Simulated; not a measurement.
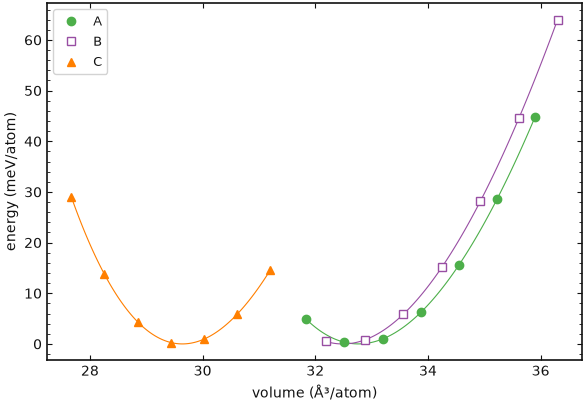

The figure shows the energy against volume, with one curve for each compound, for Bi₂Te₂Se, Bi₂Te₃ and Bi₂TeSe₂ (all in space group R-3m (No. 166)). The labels are replaced by letters.

Calculation: all-electron LAPW DFT, no spin polarisation; energies at scaled volumes of the given cell, shape and fractions fixed, counted from the fit's minimum, third-order Birch-Murnaghan fit. Level: LDA.

- k mesh: 7×7×7
- occupations: Fermi–Dirac
- smearing width: 0.05 eV
- potentials: all electron LAPW, scalar relativistic

### Which letter stands for which compound?

A: Bi2Te3; B: Bi2Te2Se; C: Bi2TeSe2.

Keep in mind: spin-orbit coupling left out, heavy elements; the atomic fractions, and in a volume scan the shape, are frozen while scaling, which makes layered, chain and framework solids too stiff.

Timing: 3 timed runs behind this (LDA equation of state; inputs of 5 atoms) took 3.1 to 6.3 min of wall time each, on 4 threads of various AMD EPYC and Intel Xeon processors. The hosts were shared, so the times are rough. The program was a development build.
